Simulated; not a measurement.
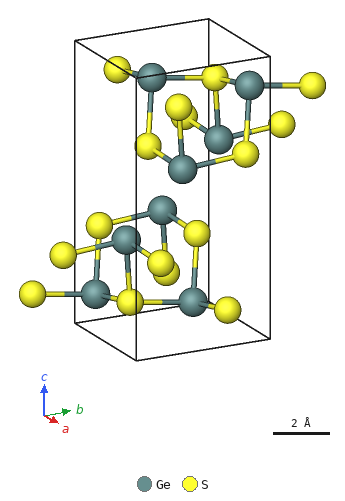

Starting frame of a dynamics run of a 16-atom cell of GeS (set up in Pnma). The picture is a ball-and-stick view of the simulation cell, seen slightly off an axis. Bonds to atoms that aren't drawn are left out.

Theory: DFT PBEsol, scalar-relativistic, plane waves, PAW.

Input file:
```yaml
crystal:
  lattice:
    - [0.0, -3.6741728899, -4.3284776511]
    - [0.0, -3.6741728899, 4.3284776511]
    - [-10.5091410878, 0.0, 0.0]
  atoms:
    - { symbol: Ge, position: [0.322, 0.428, 0.879] }
    - { symbol: Ge, position: [0.822, 0.928, 0.879] }
    - { symbol: Ge, position: [0.678, 0.572, 0.121] }
    - { symbol: Ge, position: [0.178, 0.072, 0.121] }
    - { symbol: Ge, position: [0.822, 0.428, 0.621] }
    - { symbol: Ge, position: [0.322, 0.928, 0.621] }
    - { symbol: Ge, position: [0.178, 0.572, 0.379] }
    - { symbol: Ge, position: [0.678, 0.072, 0.379] }
    - { symbol: S, position: [0.1235, 0.6265, 0.148] }
    - { symbol: S, position: [0.6235, 0.1265, 0.148] }
    - { symbol: S, position: [0.8765, 0.3735, 0.852] }
    - { symbol: S, position: [0.3765, 0.8735, 0.852] }
    - { symbol: S, position: [0.1235, 0.1265, 0.352] }
    - { symbol: S, position: [0.6235, 0.6265, 0.352] }
    - { symbol: S, position: [0.8765, 0.8735, 0.648] }
    - { symbol: S, position: [0.3765, 0.3735, 0.648] }
basis:
  ecutwfc: 420
kpoints:
  mp_grid: { grid: [2, 2, 1], shift: [0.5, 0.5, 0.0] }
hamiltonian:
  xc: pbesol
scf:
  occupations: { method: fermi_dirac, width: 0.0689 }
  lower_state_search: "off"
  convergence: { dr2_threshold: 1.0e-07 }
output:
  forces: true
  stress: true
md:
  timestep: 1.5
  n_steps: 73
  ensemble: nvt_nose_hoover
  temperature: 800.0
  initial_velocities: maxwell_boltzmann
  seed: 9014
```

Launched with:
```bash
dft run input.yaml --threads 4 --pin off --max-ram 5120MiB --backend cpu --events-out ev --progress --plain --runs-dir out
```

Q: What does the trajectory do?

A: Over the second half the temperature averages 621 K (spread ±41 K). The potential energy is still drifting at the end, so the run hasn't reached equilibrium. The potential energy in the second half lies on average 34.9 meV per atom above the first frame. The mean pressure there is −1.1 GPa. Root-mean-square distances from the starting positions over the second half, with the common drift of all atoms taken out: Ge 0.31 Å, S 0.31 Å. The run lasts only 110 fs, too short to tell vibration from diffusion. The conserved quantity stays between −0.0014 and 0.041 meV per atom of its start. A straight-line fit has a slope that amounts to +0.013 meV per atom over 110 fs (under 0.1 % of the mean kinetic energy), and the ripple about it is under 0.1 % of the kinetic energy's fluctuation. With a drift under 2 % and a ripple under 7 %, the integration is accurate.

Along the run (each row but the first and the last is the mean over the interval that it begins):

```json
{"time (fs)": "0.0", "potential energy (meV/atom)": "0.0", "T (K)": "800", "p (GPa)": "-2.5"}
{"time (fs)": "18.0", "potential energy (meV/atom)": "34.6", "T (K)": "518", "p (GPa)": "-1.4"}
{"time (fs)": "36.0", "potential energy (meV/atom)": "46.8", "T (K)": "429", "p (GPa)": "-0.9"}
{"time (fs)": "54.0", "potential energy (meV/atom)": "28.9", "T (K)": "608", "p (GPa)": "-1.2"}
{"time (fs)": "72.0", "potential energy (meV/atom)": "28.8", "T (K)": "661", "p (GPa)": "-1.3"}
{"time (fs)": "90.0", "potential energy (meV/atom)": "44.2", "T (K)": "594", "p (GPa)": "-0.8"}
{"time (fs)": "108.0", "potential energy (meV/atom)": "52.0", "T (K)": "563", "p (GPa)": "-0.5"}
```

The paths of the atoms:

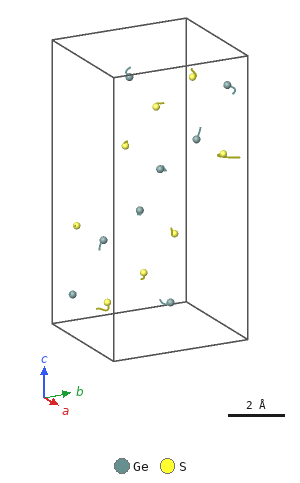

Cost: the PBEsol dynamics run behind this (16 atoms in its input) took 45 s of wall time on 4 threads (processor not recorded). The program was a development build.
